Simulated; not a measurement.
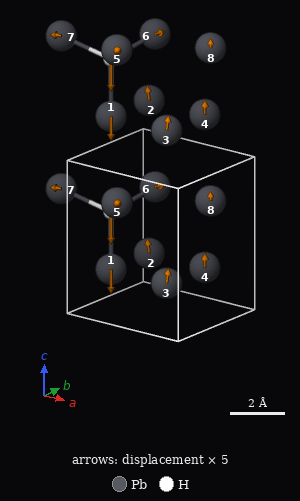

A relaxation of a crystal of HPb8 (set up in P3m1) (coarse preliminary run). The starting structure is drawn; orange arrows show the displacements (the part carried along by the change of the cell is left out), magnified 5 times.

Style: ball-and-stick. Shown: the cell of the calculation, repeated 1 × 1 × 2 with one cell outlined, slightly off an axis.

Case: 1 H put on empty site 2 of 4 host cells, relaxed.

Theory: DFT PBE, scalar-relativistic, plane waves, PAW. (plane-wave cutoff 420 eV; k-point mesh 3 × 3 × 4; occupations gaussian; smearing width 0.1 eV; no spin polarisation; cell and atoms relaxed; force threshold 0.0325 eV/Å; at most 70 steps)

### What did the optimiser do to the structure, and how much energy did it gain?

The energy falls by 0.202 eV per cell of the calculation in 6 accepted moves (7 points after the start). Largest force component: 0.54 eV/Å at the start, 0.01 eV/Å at the end. The pressure goes from 1.78 to 0.00 GPa. The SCF was repeated once at an unchanged geometry on a basis and grid sized afresh for the cell, which shifted the energy by 1.6 meV per cell of the calculation at most. The atom that moves furthest relative to the cell is the H atom (0.25 Å along −c). By element the largest moves are H 0.25 Å, Pb 0.19 Å. The volume changes by +3.5 %, with a = b 7.084 → 7.198 Å (+1.6 %), c 5.849 → 5.867 Å (+0.3 %). Among the contacts that change: H–Pb 2.172 → 2.392 Å, H–Pb 2.193 → 2.139 Å. The space group stays P3m1 (No. 156).

Limits of the set-up: without a dispersion correction the spacing of layers or molecules that only dispersion holds together is unreliable.

The PBE cell relaxation behind this (9 atoms in its input) needed 38 s of wall time on 2 threads of Intel Xeon Platinum 8581C (Emerald Rapids), with a peak memory of 0.66 GiB. Launch command: `dft run input.yaml --threads 2 --pin off --max-ram 5120MiB --backend cpu --events-out ev --progress --plain --runs-dir out`. The machine was shared with other jobs. The program was a development build.
